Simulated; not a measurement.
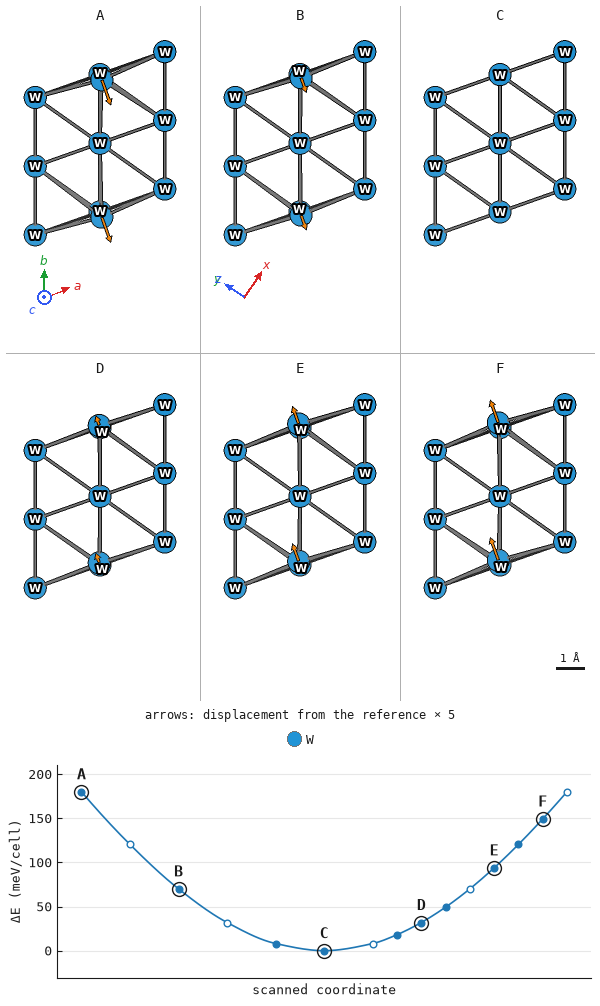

Frames of a one-coordinate scan of a crystal of W (Fm-3m). Hollow markers are points alike by symmetry, not computed again. Style: ball-and-stick. Shown: the cell of the calculation, along the c axis. Orange arrows: displacements from the reference.

Method: DFT r2SCAN, scalar-relativistic, plane waves, PAW. Settings: plane-wave cutoff 500 eV; k-point mesh 10 × 10 × 10; occupations gaussian; smearing width 0.15 eV; no spin polarisation. Energies (free energies at the smearing named) are counted from the cell as listed in its source, which wasn't relaxed.

**Which coordinate changes from frame to frame?**

A W atom (one in each cell of 8 atoms) is moved along Cartesian [1 1 1], all else fixed. In the frames the displacement is −0.20 Å (A), −0.12 Å (B), 0.00 Å (C), 0.08 Å (D), 0.14 Å (E), 0.18 Å (F). The lowest computed point lies at the displacement 0.00 Å (0.0 meV/cell). At the ends of the scan the energy is 180.1 meV/cell (−0.20 Å) and 180.1 meV/cell (0.20 Å). The curvature at zero is about 10 eV/Å². The well is symmetric. At the highest point the shortest interatomic distance is 2.71 Å, against 2.87 Å in the reference. The distortion takes the space group from Fm-3m to R3m.

Timing: 10 of the runs behind this (r2SCAN single point; inputs of 8 atoms) took 25 to 49 s of wall time each (median 41 s), on 2 threads of Intel Xeon 6975P-C (Granite Rapids) or Intel Xeon Platinum 8259CL (Skylake/Cascade Lake). The hosts were shared, so the times are rough. The program was a development build.
